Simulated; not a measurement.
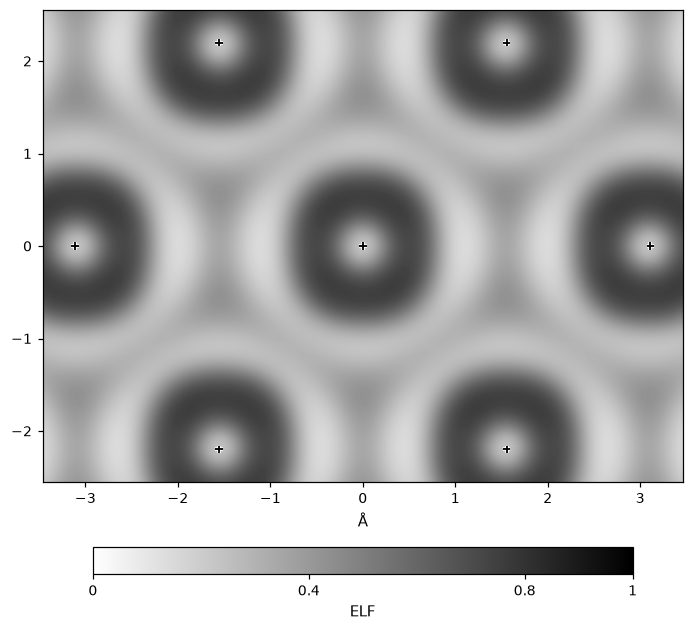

The ELF on a plane through atoms (crosses mark nuclei in the plane).

Level of theory: DFT LDA, scalar-relativistic, plane waves, PAW.

Candidates:
A. Mo, a = 3.11 Å, b = 3.11 Å, c = 3.11 Å, α = 90.00°, β = 90.00°, γ = 90.00°. Space group Im-3m; computed without spin polarisation.
B. Al, a = 3.98 Å, b = 3.98 Å, c = 3.98 Å, α = 90.00°, β = 90.00°, γ = 90.00°. Space group Fm-3m; a cell that goes back to a database of computed crystals (as listed there, or changed since), not necessarily the ambient phase; computed without spin polarisation.

Which system is this?

Candidate A: Mo on the (011̄) plane of the conventional cell, which holds Mo. Mo–Mo (2.69 Å): the ELF is about 0.30 at the midpoint: no localised pair shows between them.

Of two timed runs behind this (LDA cell relaxation), the shorter needed 2.7 s of wall time and the longer 10 s, on 1 to 4 threads of Intel Xeon Platinum 8488C (Sapphire Rapids) or Intel Xeon at 2.7 GHz. Shared hosts; development build.
